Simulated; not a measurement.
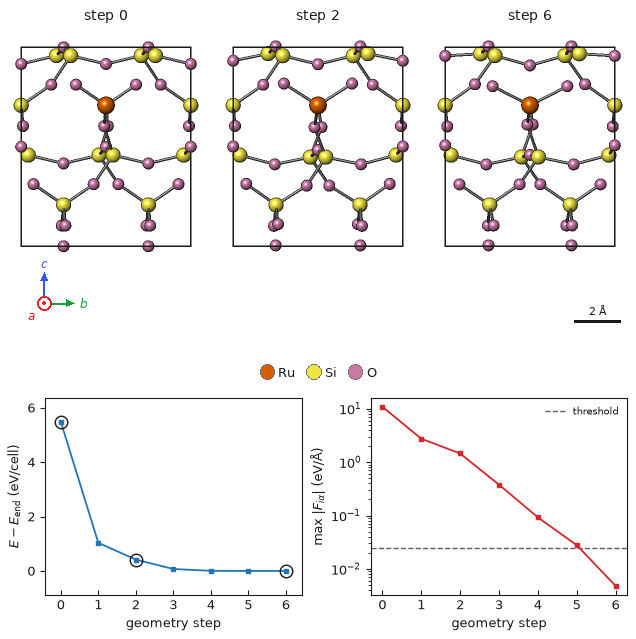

Frames of a relaxation of a defect cell of composition Si₁₁RuO₂₄, marked on the history of the run. A ball-and-stick model of the cell of the calculation (origin shifted), seen along the a axis.

Case: Ru on a Si site (c), charge +0, atoms relaxed at the host's cell.

Method: DFT PBE, scalar-relativistic, plane waves, PAW. Settings: plane-wave cutoff 420 eV; k-point mesh 2 × 2 × 2; occupations gaussian; smearing width 0.01 eV; mesh shifted by (0.5, 0.5, 0.5); collinear spin; atoms relaxed in a fixed cell; force threshold 0.025 eV/Å; at most 45 steps.

Question: Describe the path.

Answer: The largest moves, 0.36 Å, are those of O atoms. By element the largest moves are O 0.36 Å, Si 0.13 Å. Ru stays in place. The cell doesn't change. Some distances before and after: O–Ru 1.623 → 1.865 Å, O–Si 1.623 → 1.595 Å, O–Si 1.623 → 1.618 Å. Among the angles between lasting bonds that change: Si–O–Si 153.6° → 173.1°, Ru–O–Si 153.6° → 134.4°, O–Ru–O 110.9° → 125.6°. After 6 geometry steps the energy has fallen by 5.488 eV per cell of the calculation. Largest force component: 11 eV/Å at the start, 0.0048 eV/Å at the end. The program noted that the starting moments weren't kept. From step 0 to 2: O atoms move most (0.19 Å), energy −5.070 eV per cell of the calculation. From step 2 to 6: O atoms move most (0.22 Å), energy −0.418 eV per cell of the calculation.

```
step  E − E(0), meV/atom  largest force component, eV/Å
   0                0.00                        10.8934
   1             -123.74                         2.7464
   2             -140.83                         1.4505
   3             -150.47                         0.3788
   4             -152.32                         0.0925
   5             -152.44                         0.0279
   6             -152.45                         0.0048
```

Limits of the set-up: the periodic images lie only 7.6 Å apart, so the values are limited by the cell's size.

Time and hardware: the PBE relaxation behind this (36 atoms in its input) needed 85 s of wall time on 4 threads of Arm Neoverse V2, with a peak memory of 1.6 GiB. Command: `dft run input.yaml --threads 4 --pin off --max-ram 10240MiB --backend cpu --events-out ev --progress --plain --runs-dir out`. The machine was shared with other jobs. The program was a development build.
